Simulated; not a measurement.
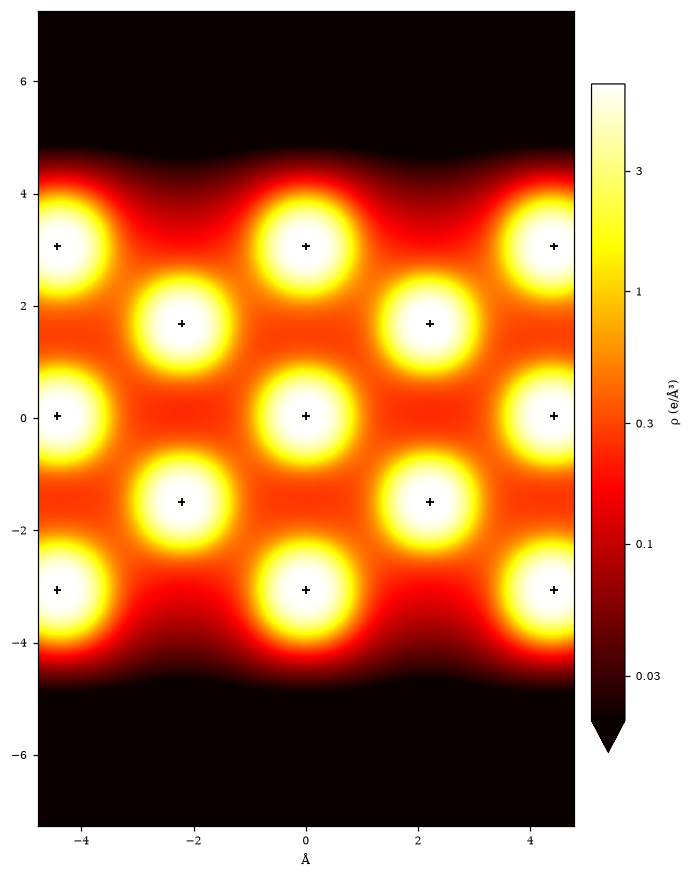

The valence electron density on a plane through atoms (crosses mark nuclei in the plane).

Theory: DFT PBE+D3(BJ), scalar-relativistic, plane waves, PAW.

Candidates:
A. BTe$_{16}$W$_{8}$ (cell charge +3, with a compensating background) (cell with a defect), a = 7.00 Å, b = 7.00 Å, c = 13.74 Å, α = 90.00°, β = 90.00°, γ = 120.00°. 
B. Al (slab), a = 5.63 Å, b = 7.97 Å, c = 26.04 Å, α = 90.00°, β = 90.00°, γ = 90.00°. Relaxed with some atoms held in place (force components of up to 0.4 eV/Å remain on those); computed without spin polarisation.
C. Mo (slab), a = 6.26 Å, b = 6.26 Å, c = 22.26 Å, α = 90.00°, β = 90.00°, γ = 90.00°. Relaxed with some atoms held in place (force components of up to 0.9 eV/Å remain on those); computed without spin polarisation.

**Which system is this?**

Candidate C: Mo on the (110) plane of the calculation cell, a cut from vacuum to vacuum, which holds Mo. Mo–Mo (2.61 Å): ρ is about 0.48 e/Å³ halfway. Mo–Mo (2.71 Å): ρ at the midpoint is about 0.4 e/Å³.

Time and hardware: 3 timed runs behind this (PBE+D3(BJ) relaxation; inputs of 20 to 25 atoms) took 37 s to 9 min of wall time each, on 4 threads of AMD EPYC 9R45 (Zen 5) or Arm Neoverse V2. The hosts were shared, so the times are rough. The program was a development build.
